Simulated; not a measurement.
FeNi (space group P4/mmm, No. 123): coordinates from a relaxation at a target pressure of 4 GPa with the program, DFT PBE, scalar-relativistic, plane waves, PAW.

```
Fe Ni
1.0
     2.49657    0.00000    0.00000
     0.00000    2.49657    0.00000
     0.00000    0.00000    3.55757
Fe Ni
1 1
Direct
  0.00000 0.00000 0.00000
  0.50000 0.50000 0.50000
```

Bonds are taken as Fe–Fe below 2.8 Å, Fe–Ni below 2.8 Å and Ni–Ni below 2.8 Å; no other contact counts. Simplification: prune 0- and 1-connected atoms, fold 2-connected ones into links.

What net does this leave?

The result is a uninodal 12-connected, three-periodic net: Fe and Ni are 12-connected nodes. It is the fcu net, known from cubic close packing. It is a single net, without interpenetration.

```csv
node,links,point symbol,coordination sequence
Fe and Ni,12,3²⁴·4³⁶·5⁶,12 42 92 162 252
```

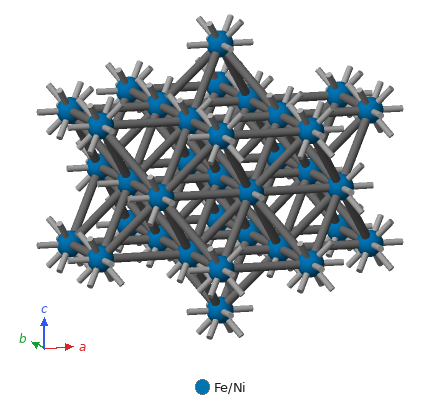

Nodes are coloured by topological kind. Short stubs are edges that leave the cut-out.

Run time: the run behind this (2 atoms in its input) needed 92 s on one thread (processor not recorded). The program was a development build.
